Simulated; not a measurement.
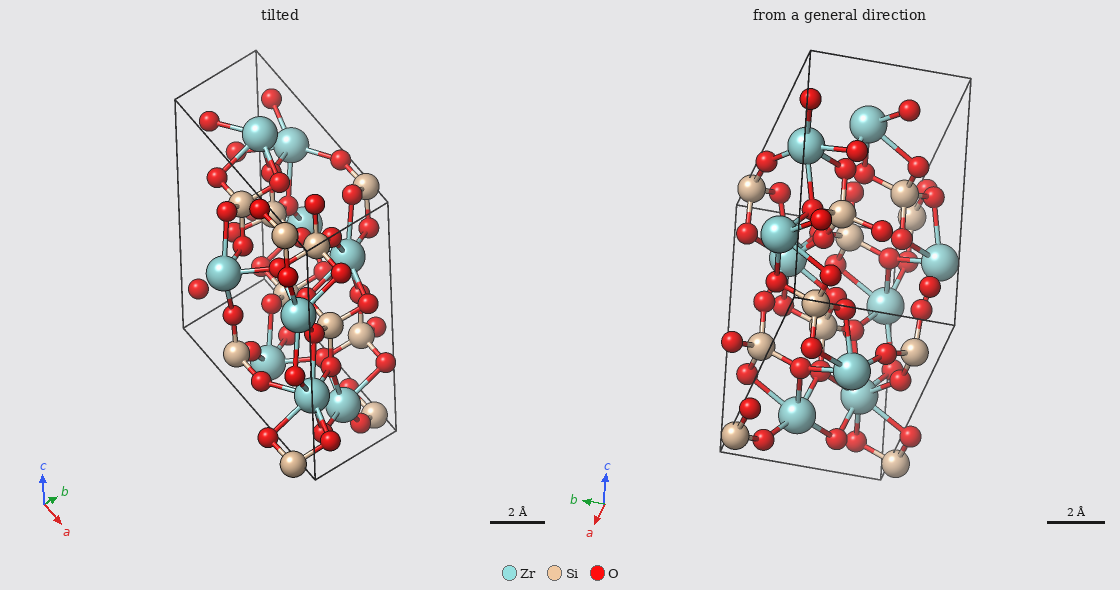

Structure drawing (ball-and-stick), viewed slightly off an axis and from a general direction. The lines enclose the supercell; boundary atoms appear with their images. The host is ZrSiO4, in a cell of 48 sites, and the cell carries a charge of +1.

**Identify the point defect.**

A zirconium vacancy. Around the empty site lie eight O at about 2.2 to 2.5 Å.

Computational set-up: DFT PBE, scalar-relativistic, plane waves, PAW, plane-wave cutoff 420 eV, k-points on a 2×2×2 grid, Gaussian smearing of 0.01 eV, collinear spins.

**Does the defective cell carry a moment?**

Yes, 5.0 μB in the cell.

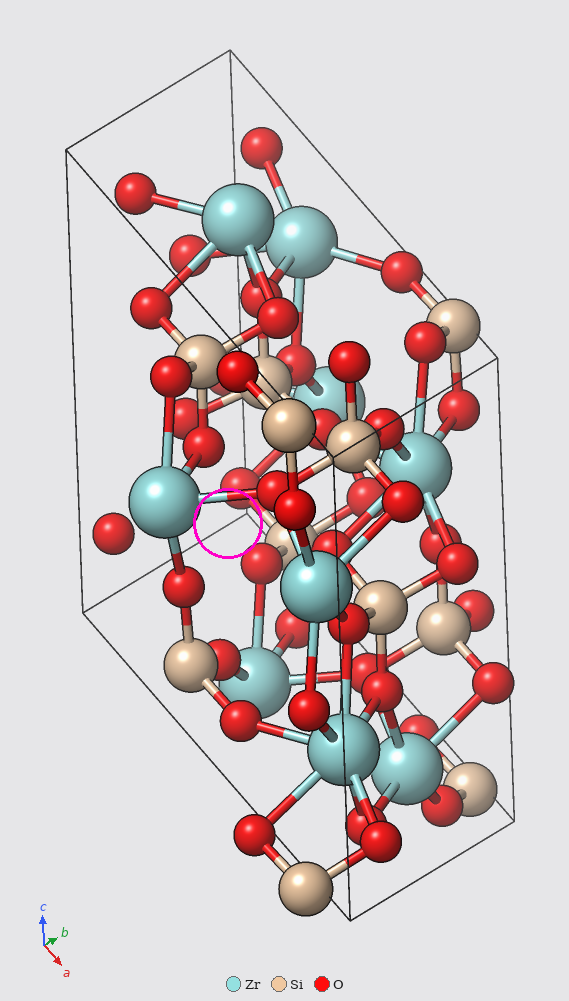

The same cell with a ring at the defect's site.

The atoms were relaxed in the host's cell with the program, DFT PBE, scalar-relativistic, plane waves, PAW.

Run time: the PBE relaxation behind this (47 atoms in its input) took 3.7 min of wall time on 4 threads of Arm Neoverse V2, with a peak memory of 2.4 GiB. The machine was shared, so the time is rough. The program was a development build.
